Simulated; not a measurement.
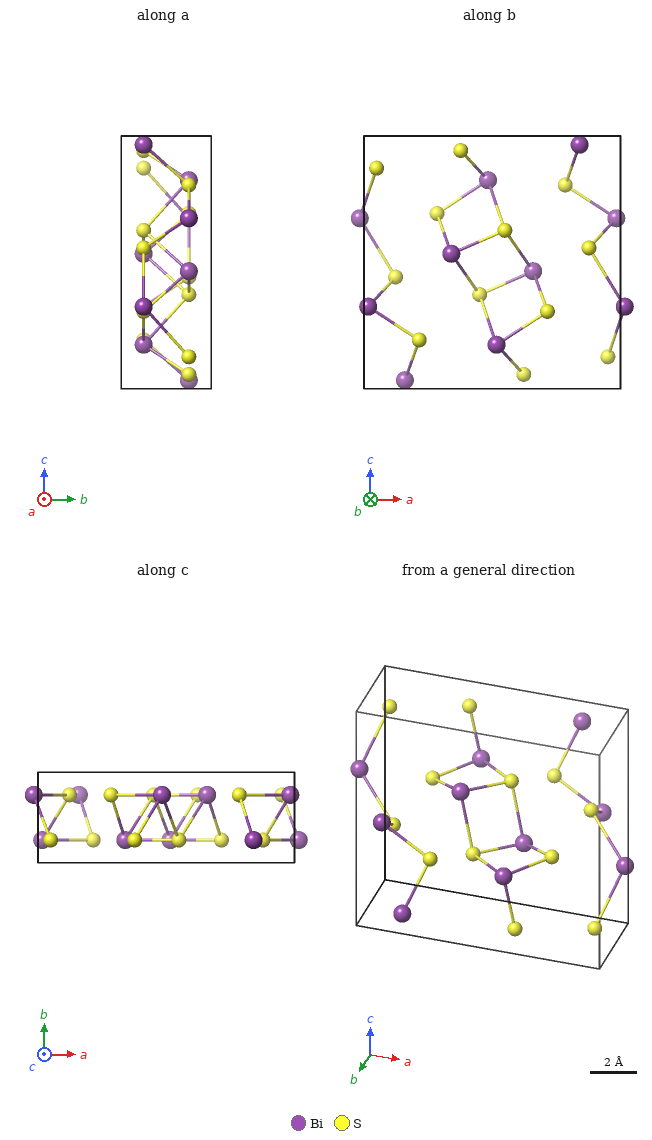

Figure: ball-and-stick view along the a axis, along the b axis, along the c axis and from a general direction. Atoms at the boundary of the conventional unit cell (the box) are drawn once for each face, edge or corner they touch.

Cell constants: a = 11.305 Å, b = 3.981 Å, c = 11.147 Å, α = 90.00°, β = 90.00°, γ = 90.00°.

Treated as bonds: Bi–S up to 3.29 Å (cut-off distances).

Question: Find the formula by counting the atoms in the cell.

Answer: Bi2S3. The cell holds 8 Bi, 12 S, counting shared atoms by their share.

Question: Give the space group.

Answer: Pnma (No. 62), with Bi on 4c, Bi on 4c, S on 4c, S on 4c and S on 4c.

The initial geometry was an entry, possibly a prediction, of the Crystallography Open Database. Earlier steps of the study may have refined or changed the cell and positions. The program was used for an electronic-structure calculation on it.

Cost: the run behind this (20 atoms in its input) took 48 s of wall time on 2 threads of Arm Neoverse V2, with a peak memory of 1.4 GiB. The host was shared, and the program was a development build.
